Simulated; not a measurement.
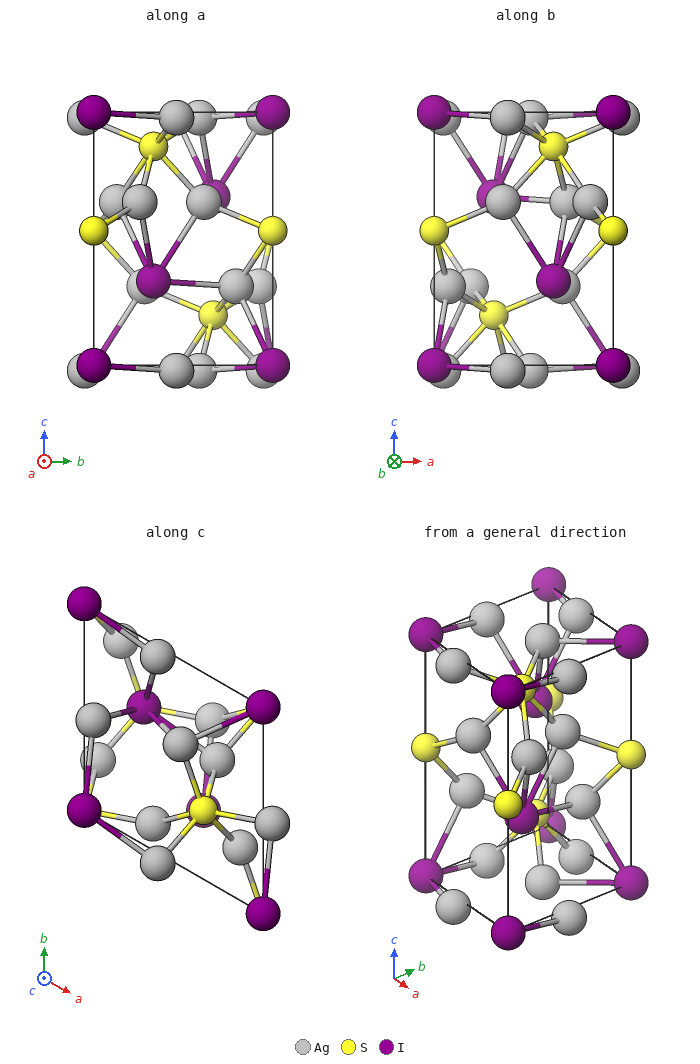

Drawn in the ball-and-stick manner and seen along the a axis, along the b axis, along the c axis and from a general direction. The frame is the conventional unit cell; atoms at its boundary are shown with their periodic copies.

Lattice: a = 6.88 Å, b = 6.88 Å, c = 8.43 Å, α = 90.00°, β = 90.00°, γ = 120.00°.

Bonding distances used: Ag–I up to 3.69 Å, Ag–S up to 3.18 Å (cut-off distances).

Find the formula by counting the atoms in the cell.

Ag3SI. The cell holds 9 Ag, 3 S, 3 I, counting shared atoms by their share.

Space group?

R3 (No. 146), with Ag on 9b, S on 3a and I on 3a.

Give the coordination environment of S.

Each S has six Ag at about 2.5 Å.

What kind of network do the bonds form?

The bonds build a three-dimensional framework.

Starting structure: a structure as deposited in the Crystallography Open Database. Earlier steps of the study may have refined or changed the cell and positions. It was the input of a calculation with the program.

The PBE single point behind this (5 atoms in its input) took 52 s of wall time on one thread (processor not recorded). Launch command: `dft run input.yaml --threads 1 --pin off --max-ram 1228MiB --backend cpu --events-out ev --progress --plain --runs-dir out`. The program was a development build.
